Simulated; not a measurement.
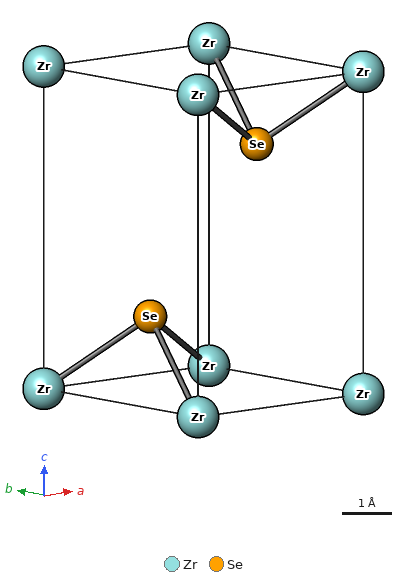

Lattice vibrations of a crystal of ZrSe2, space group P-3m1 (No. 164), at the zone centre. Style: ball-and-stick. Shown: the cell of the calculation, from a free direction.

Method: DFT PBE, scalar-relativistic, plane waves, PAW. (plane-wave cutoff 420 eV; k-point mesh 12 × 12 × 6; occupations fixed; no spin polarisation)

Frequencies are those without the non-analytic (LO–TO) term.

> Give the spectrum at this point.

The calculation's cell holds 3 atoms, so there are 6 optical modes, in 4 levels. The optical modes span E_u + E_g + A₁g + A₂u. No level is unstable.

```
level  symmetry  frequency (cm⁻¹)         activity
    1       E_u                97  infrared-active
    2       E_g               139     Raman-active
    3       A₁g               183     Raman-active
    4       A₂u               241  infrared-active
```

The modes drawn as arrows (one member of each degenerate set):

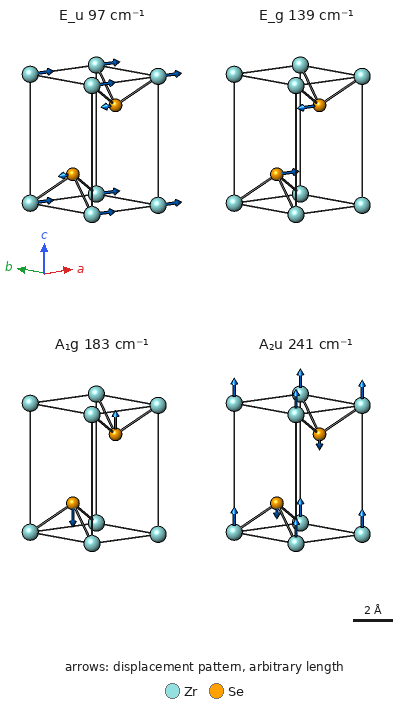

The PBE phonon run behind this took 13 min on one thread of Intel Xeon 6975P-C (Granite Rapids), with a peak memory of 2.1 GiB. The command was `dft run input.yaml --threads 1 --pin off --max-ram 2560MiB --backend cpu --events-out ev --progress --plain --runs-dir out`. The host was shared with other jobs. The program was a development build.
